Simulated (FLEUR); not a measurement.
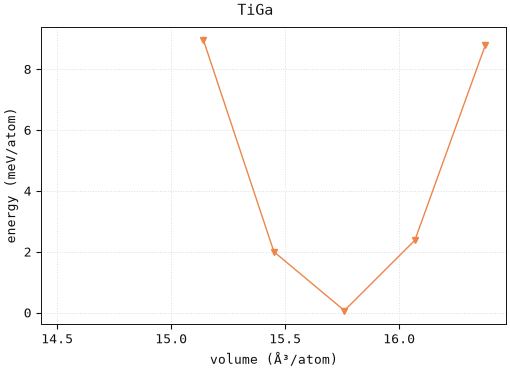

Plotted: energy against volume for TiGa, space group P4/mmm (No. 123).

Cell as given: a = 2.796 Å, b = 2.796 Å, c = 3.953 Å, α = 90.00°, β = 90.00°, γ = 90.00°; 2 atoms.

How it was computed, with FLEUR MaX-R8.1 (patched build s14): all-electron LAPW DFT, no spin polarisation; energies at scaled volumes of the given cell, shape and fractions fixed, counted from the fit's minimum, third-order Birch-Murnaghan fit. Level: PBE.

- k mesh: 9×9×7
- occupations: Fermi–Dirac
- smearing width: 0.05 eV
- potentials: all electron
- program settings: basis FLAPW, kmax 3.8 1/bohr

The points at volume 14.52 Å³/atom and 14.83 Å³/atom are left out of the plot. What values does the calculation give there?

```json
{"volume (Å³/atom)": "14.52", "energy (meV/atom)": "39.96"}
{"volume (Å³/atom)": "14.83", "energy (meV/atom)": "21.47"}
```

Note: shape and atomic fractions are frozen while scaling, which makes layered, chain and framework solids too stiff.
